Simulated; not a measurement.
Ta4N5: several calculations on one system

### Relaxation

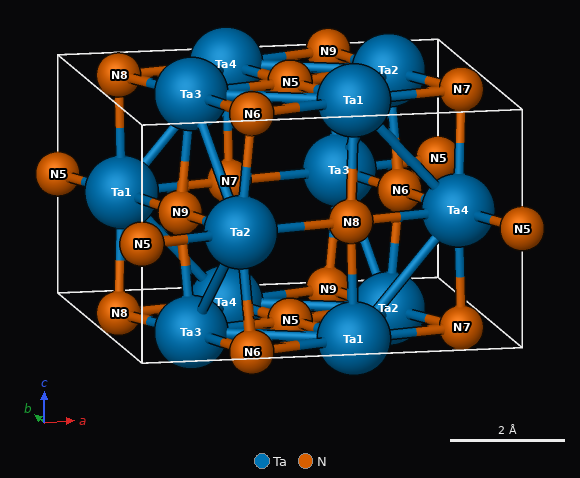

A crystal of Ta$_{4}$N$_{5}$ (set up in I4/m), before the relaxation. The picture is a ball-and-stick view of the conventional cell (2 times the calculation's cell), seen slightly off an axis. Lengths and directions refer to the drawn axes.

Method: DFT PBEsol, scalar-relativistic, plane waves, PAW.

Input file:
```yaml
crystal:
  lattice:
    - [-3.4362702628, 3.4362702628, 2.1374763015]
    - [3.4362702628, -3.4362702628, 2.1374763015]
    - [3.4362702628, 3.4362702628, -2.1374763015]
  atoms:
    - { symbol: Ta, position: [0.78282472, 0.60542174, 0.38824646] }
    - { symbol: Ta, position: [0.39457826, 0.78282472, 0.17740297] }
    - { symbol: Ta, position: [0.60542175, 0.21717528, 0.82259703] }
    - { symbol: Ta, position: [0.21717528, 0.39457825, 0.61175354] }
    - { symbol: "N", position: [0.5, 0.5, 0.0] }
    - { symbol: "N", position: [0.90846657, 0.30903948, 0.21750605] }
    - { symbol: "N", position: [0.69096052, 0.90846657, 0.59942709] }
    - { symbol: "N", position: [0.30903948, 0.09153343, 0.40057291] }
    - { symbol: "N", position: [0.09153343, 0.69096052, 0.78249395] }
basis:
  ecutwfc: 420
kpoints:
  mp_grid: { grid: [10, 10, 10] }
hamiltonian:
  xc: pbesol
scf:
  occupations: { method: gaussian, width: 0.1 }
output:
  forces: true
  stress: true
  eigenvalues: true
relax:
  adjacent_minimum: "off"
  f_tol: 0.005
  max_steps: 80
  cell: { stress_tol: 0.05 }
```

Command:
```bash
dft run input.yaml --threads 2 --pin off --max-ram 5120MiB --backend cpu --events-out ev --progress --plain --runs-dir out
```

### What does the optimiser find from here?

The largest moves relative to the cell, 0.021 Å, are those of N6, N7, N8 and N9. N8 goes along +b. Largest moves by element: N 0.021 Å, Ta 0.011 Å. The volume changes by −1.8 %, with a = b 6.873 → 6.826 Å (−0.7 %), c 4.275 → 4.254 Å (−0.5 %). Among the contacts that change: Ta1–Ta4 3.318 → 3.273 Å, Ta1–Ta2 3.174 → 3.143 Å, Ta1–N9 2.202 → 2.185 Å, Ta1–N7 2.176 → 2.160 Å. The space group stays I4/m (No. 87). Over 5 accepted moves (7 points after the start) the energy falls by 4.3 meV per atom. Largest force component: 0.18 eV/Å at the start, 0.00048 eV/Å at the end. The pressure goes from −5.15 to 0.00 GPa. At 2 points the geometry stayed and the basis and grid were re-selected for the new cell (energy shift of 0.6 meV per atom at most each time).

### A change

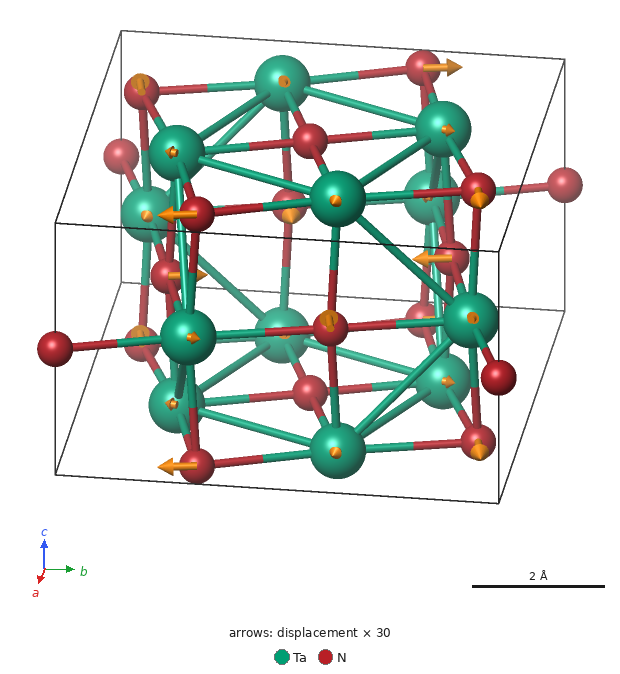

Solid Ta4N5 (set up in I4/m). The orange arrows show how the atoms are displaced (without the part that the change of the cell carries along), magnified 30 times. A ball-and-stick model of the conventional cell (2 times the calculation's cell), seen from a free direction. Lengths and directions refer to the drawn axes.

Method: DFT PBEsol, scalar-relativistic, plane waves, PAW. Set-up: plane-wave cutoff 420 eV; k-point mesh 10 × 10 × 10; occupations gaussian; smearing width 0.1 eV; no spin polarisation.

### Describe the change and its computed effect.

The crystal is put under a hydrostatic pressure of 12 GPa. Cell and atoms are relaxed at that pressure. Energy change: +14.0 meV per atom. Pressure: 0.0 GPa before, 12.0 GPa after. The volume changes by −3.5 %, with a = b 6.826 → 6.738 Å (−1.3 %), c 4.254 → 4.212 Å (−1.0 %). The largest moves relative to the cell, 0.020 Å, are those of N atoms. Largest moves by element: N 0.020 Å, Ta 0.007 Å. Near-neighbour distances before and after: Ta–Ta 3.143 → 3.100 Å, N–Ta 2.185 → 2.153 Å, Ta–Ta 2.926 → 2.896 Å, Ta–Ta 2.944 → 2.916 Å. The space group stays I4/m (No. 87).

### Series

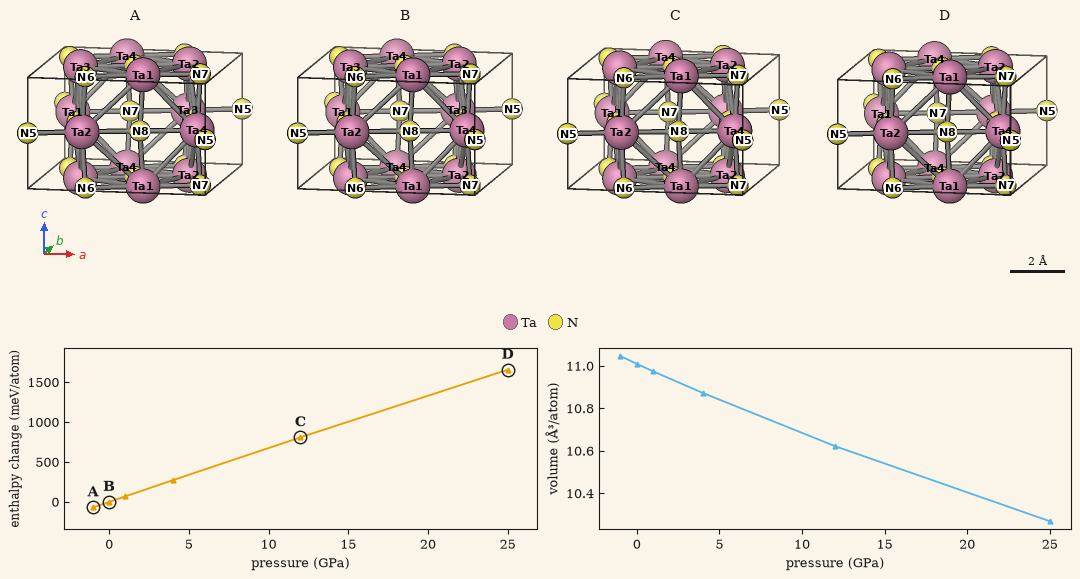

Members of a series of calculations on crystalline Ta4N5 (set up in I4/m), marked on the first curve. The picture is a ball-and-stick view of the conventional cell (2 times the calculation's cell), seen slightly off an axis. Lengths and directions refer to the drawn axes.

Theory: DFT PBEsol, scalar-relativistic, plane waves, PAW. (plane-wave cutoff 420 eV; k-point mesh 10 × 10 × 10; occupations gaussian; smearing width 0.1 eV; no spin polarisation)

Q: How does the crystal respond to pressure?

A: The structure is relaxed at several pressures. A (pressure −1.0 GPa): enthalpy change −68.8 meV/atom, volume 11.05 Å³ per atom. B (pressure 0.0 GPa): enthalpy change 0.0 meV/atom, volume 11.01 Å³ per atom. C (pressure 12.0 GPa): enthalpy change 810 meV/atom, volume 10.62 Å³ per atom. D (pressure 25.0 GPa): enthalpy change 1657 meV/atom, volume 10.27 Å³ per atom. The rest compares A with D. The drawn cell changes as follows: a = b 6.834 → 6.656 Å (−2.6 %), c 4.258 → 4.173 Å (−2.0 %); the volume changes by −7.0 %. Near-neighbour distances before and after: Ta–Ta 3.278 → 3.165 Å, Ta–Ta 3.147 → 3.059 Å, N–Ta 2.188 → 2.124 Å.

Timing: 5 of the runs behind this (inputs of 9 atoms) took 97 s to 1.8 min of wall time each (median 1.8 min), on 2 threads of Intel Xeon Platinum 8259CL (Skylake/Cascade Lake). The hosts were shared, and the program was a development build.
